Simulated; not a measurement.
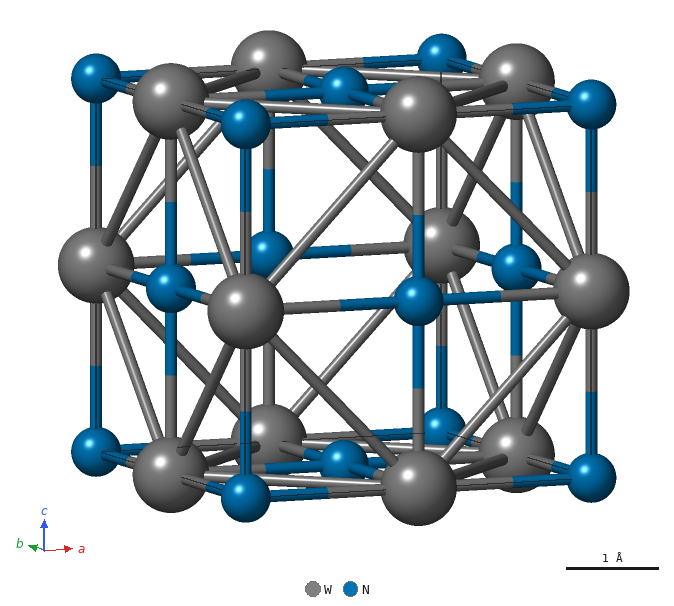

Drawn in the ball-and-stick manner and seen slightly off an axis. Lines trace the edges of the conventional unit cell.

What is the chemical formula?

W3N4. The cell holds 3 W, 4 N, counting shared atoms by their share.

Which Bravais lattice does it have?

Primitive cubic.

What is the Hermann-Mauguin symbol of the space group?

Pm-3m (No. 221), with W on 3d, N on 1a and N on 3c.

What kind of network do the bonds form?

The bonds build a three-dimensional framework.

Origin of the cell: a structure as deposited in the Crystallography Open Database. Earlier steps of the study may have refined or changed the cell and positions. It was the input of a calculation with the program.

At this level of theory the cell isn't at rest (compressed, at 18 GPa), so its distances can differ from those at equilibrium, the more so the softer the solid.

Cost: a run of the PBEsol single point behind this (7 atoms in its input) needed 1.3 s of wall time on 2 threads of Arm Neoverse V1, with a peak memory of 0.32 GiB. The host was shared with other jobs. The program was a development build.
